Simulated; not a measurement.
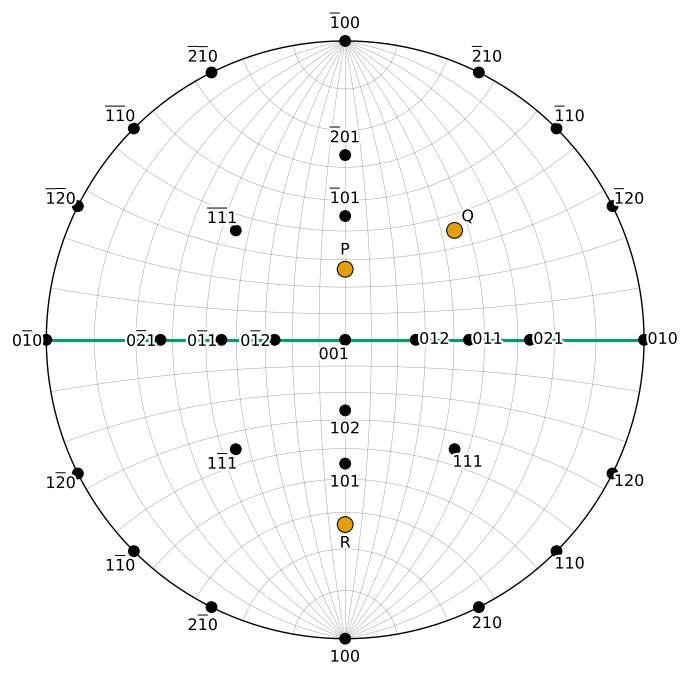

Crystal: YIn₃, the input geometry of an electronic-structure calculation (not necessarily at equilibrium). Stereographic projection of plane normals (upper hemisphere) centred on (0 0 1). Symmetry computed with spglib at a tolerance of 0.002 Å; standard conventional cell.

a = 4.626 Å, b = 4.626 Å, c = 4.626 Å, α = 90.00°, β = 90.00°, γ = 90.00°.

Q: Index the poles marked P, Q, R.

A: P is (−1 0 2), 26.6° from the centre; Q is (−1 1 1), 54.7° from the centre; R is (2 0 1), 63.4° from the centre.

Q: Which zone does the coloured great circle trace?

A: The zone [1 0 0]: its poles satisfy h = 0.

Q: What is the angle between the normals of (1 1 0) and (1 −1 1), and what are their d_hkl = 1/|g|?

A: 90.0°; d = 3.271 Å and 2.671 Å.

Run time: the run behind this (4 atoms in its input) took 52 s of wall time on one thread (processor not recorded). The program was a development build.
